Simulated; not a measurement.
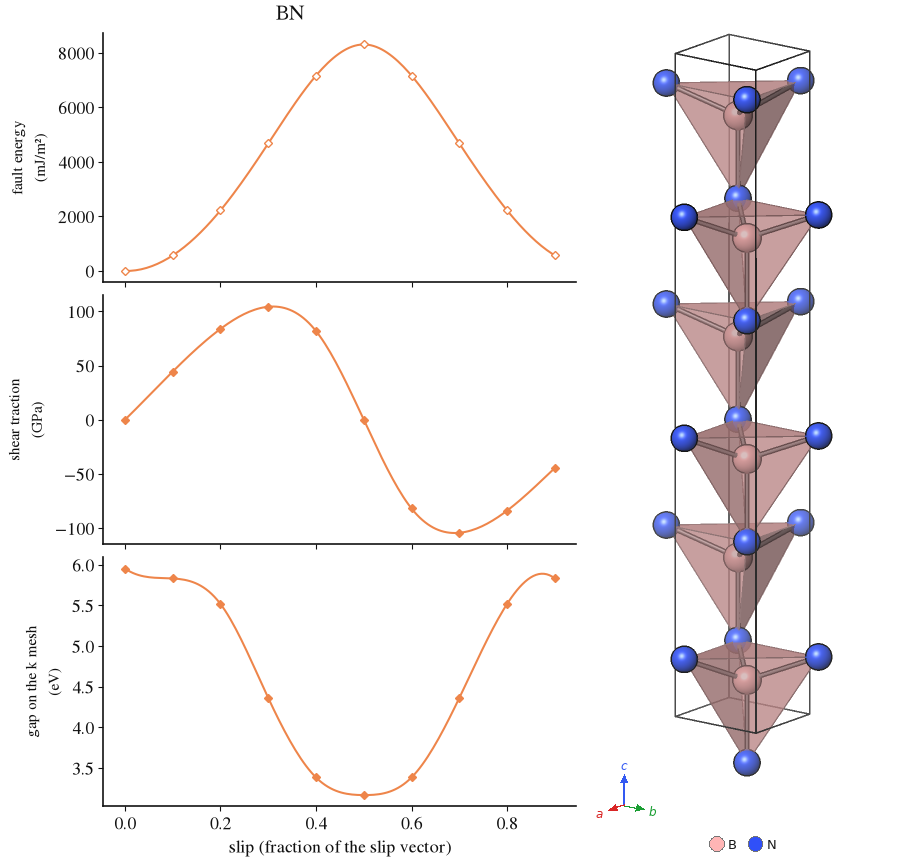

The picture above shows the fault energy, shear traction and gap on the k mesh against slip for BN, space group P6_3mc (No. 186). The cell is drawn beside the plot.

Starting cell:
```xyz
12
Lattice="-2.5440 0.0000 0.0000 -1.2720 -2.2031 0.0000 0.0000 0.0000 12.6232" Properties=species:S:1:pos:R:3 pbc="T T T"
B    -2.5440   -1.4688    0.7879
B    -2.5440   -1.4688    4.9956
B    -2.5440   -1.4688    9.2034
B    -1.2720   -0.7344   11.3073
B    -1.2720   -0.7344    2.8918
B    -1.2720   -0.7344    7.0995
N    -2.5440   -1.4688   11.8349
N    -2.5440   -1.4688    3.4194
N    -2.5440   -1.4688    7.6272
N    -1.2720   -0.7344    9.7310
N    -1.2720   -0.7344    1.3156
N    -1.2720   -0.7344    5.5233
```

Method: rigid slide of a crystal across a plane by tilting cell vector c, one fault a cell, unrelaxed, by plane-wave density functional theory with PAW datasets, free energies less that of the undisturbed cell; scalar-relativistic. Level: r2SCAN, no spin polarisation.

- wave cutoff: 500 eV
- k mesh: 10×10×2
- occupations: Gaussian
- smearing width: 0.05 eV
- k shift: (0, 0, 0) (mesh steps)
- start: relaxed
- height of the cut: 0 (fraction of cell vector c)
- slip vector: (1, 0) (multiples of cell vectors a and b)

The points at slip 0.6, 0.7, 0.8 and 0.9 follow from computed ones by symmetry.

**How high is the barrier to slip, and is there a metastable fault?**

The highest fault energy among the points, a lower bound to the barrier to rigid slip along this vector, is 8310 mJ/m² at slip 0.5; no local minimum, hence no metastable fault, shows among the points.

**What does the shear traction do across the range?**

It goes from 0 GPa at slip 0.0 to −44 GPa at 0.9, not monotonically, with a high of 104 GPa at 0.3 and a low of −104 GPa at 0.7.

The computed values:

```csv
slip (fraction of the slip vector),fault energy (mJ/m²),shear traction (GPa),gap on the k mesh (eV)
0.0,0.0,0,5.953
0.1,568.6,44,5.832
0.2,2221.6,84,5.518
0.3,4675.3,104,4.362
0.4,7164.1,82,3.384
0.5,8306.9,0,3.167
0.6,7164.1,-82,3.384
0.7,4675.3,-104,4.362
0.8,2221.6,-84,5.518
0.9,568.6,-44,5.832
```

Time and hardware: 6 of the runs behind this (r2SCAN single point; inputs of 12 atoms) took 3.8 to 15 s of wall time each (median 12 s), on 2 threads of Intel Xeon 6975P-C (Granite Rapids). Launch command: `dft run input.yaml --threads 2 --pin off --max-ram 5120MiB --backend cpu --events-out ev --progress --plain --runs-dir out`. The hosts were shared, and the program was a development build.
